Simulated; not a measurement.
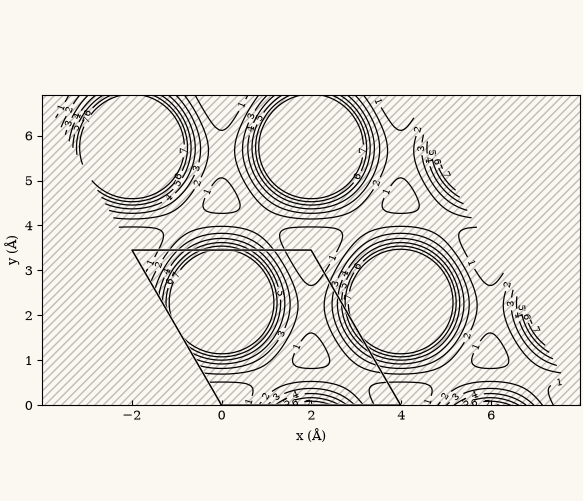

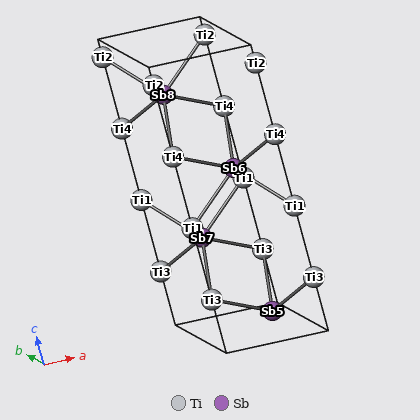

Energy landscape of TiSb (P6_3/mmc, No. 194; 8 atoms in the cell). Gamma surface: rigid slide across a plane, one fault a cell; the plane is (0 0 1) of the conventional cell, and the faces at the cut hold Ti and Sb. Places are given modulo a cell vector. The map is drawn in real space over the plane of the slide. Nothing is relaxed (rigid halves, spacing across the cut fixed). The grid has 9 × 9 points; 17 points were computed and 57 follow by symmetry. At 7 points there is no value (left out of the scan, as a rule where atoms come close). All energies are given in J/m² relative to the lowest grid point. Method: DFT PBEsol, scalar-relativistic, plane waves, PAW. Settings: cutoff 520 eV, k-mesh 11×11×3 in the order of the run's cell vectors, gaussian smearing 0.15 eV, no spin polarisation.

The picture shows contour lines labelled in J/m² (none above 7), the outline of one cell of the 2 × 2 shown, hatched blanks where no value was computed. Between grid points the surface is interpolated. The second picture is the structure at the lowest point

Question: Describe this landscape.

Answer: The lowest grid point is at (0/9, 0/9) of the cell vectors. A higher local minimum lies near (6/9, 3/9) of the cell vectors (0.7 J/m² above the lowest at that grid point). These are metastable stacking faults of the rigid slide. The highest grid point, (1/9, 5/9) of the cell vectors, lies 14.7 J/m² above the lowest. On the interpolated surface the easiest way out of the lowest well to the well at (6/9, 3/9) of the cell vectors passes a barrier of about 1.4 J/m².

Grid values (J/m²):

```tsv
slide along a2 ↓, slide along a1 →	0/9	1/9	2/9	3/9	4/9	5/9	6/9	7/9	8/9
8/9	0.6	2.6	6.8	12.1	14.7	12.1	6.8	2.6	0.6
7/9	2.3	6.8	14.6	–	–	14.6	6.8	2.3	1.0
6/9	4.8	12.1	–	–	–	12.1	4.8	1.7	1.7
5/9	7.0	14.7	–	–	14.7	7.0	2.5	1.3	2.5
4/9	7.0	12.1	14.6	12.1	7.0	2.9	1.1	1.1	2.9
3/9	4.8	6.8	6.8	4.8	2.5	1.1	0.7	1.1	2.5
2/9	2.3	2.6	2.3	1.7	1.3	1.1	1.1	1.3	1.7
1/9	0.6	0.6	1.0	1.7	2.5	2.9	2.5	1.7	1.0
0/9	0.0	0.6	2.3	4.8	7.0	7.0	4.8	2.3	0.6
```

Time for the 17 points that were run: 17 min on 4 threads of Arm Neoverse V1, on a shared host.
